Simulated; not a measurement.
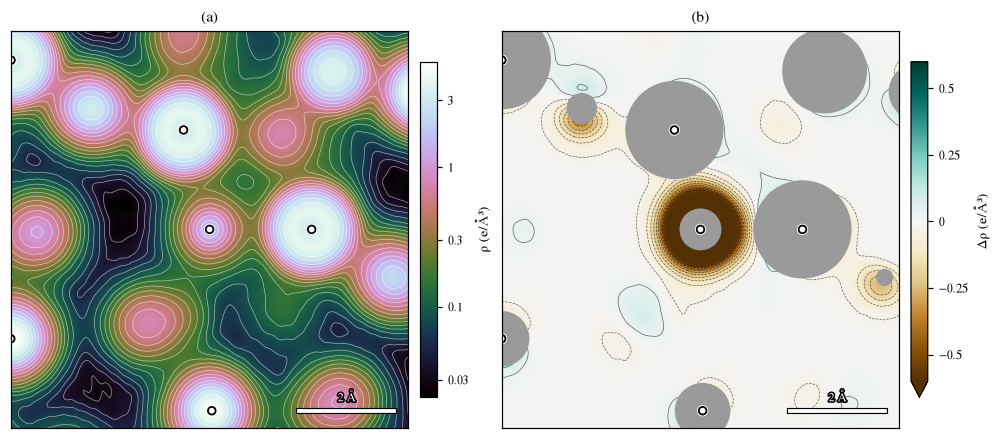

A point defect in ZrO2, in a 48-site supercell (relaxed): (a) valence pseudo-density and (b) its difference from the perfect crystal, on a plane through the defect site (centre) and two of its neighbours; periodic copies of the defect may show near the edges. Circles mark nuclei; grey discs cover the cores in (b).

Host space group P2_1/c; k mesh 2×2×2, Gaussian smearing of 0.05 eV; spin-polarised. Periodic copies of the defect are only 8.6 Å apart, so its states may overlap. The defect started at one place with small seeded moments; other sites and spin states weren't tried.

Method: DFT PBE, scalar-relativistic, plane waves, PAW.

**Which defect is it: interstitial H, a zirconium vacancy or H on an oxygen site?**

H on an oxygen site: the site holds an atom whose density differs from that of its host twins. Counted by group (filled d shells left out), the cell holds 5 valence electrons fewer than the perfect one, and a moment of 1.0 μB.

Run times: 3.6 min (neutral defect) and 15 s (perfect supercell), on 4 threads of Intel(R) Xeon(R) Platinum 8259CL CPU @ 2.50GHz (Skylake/Cascade Lake), with other jobs on the host.
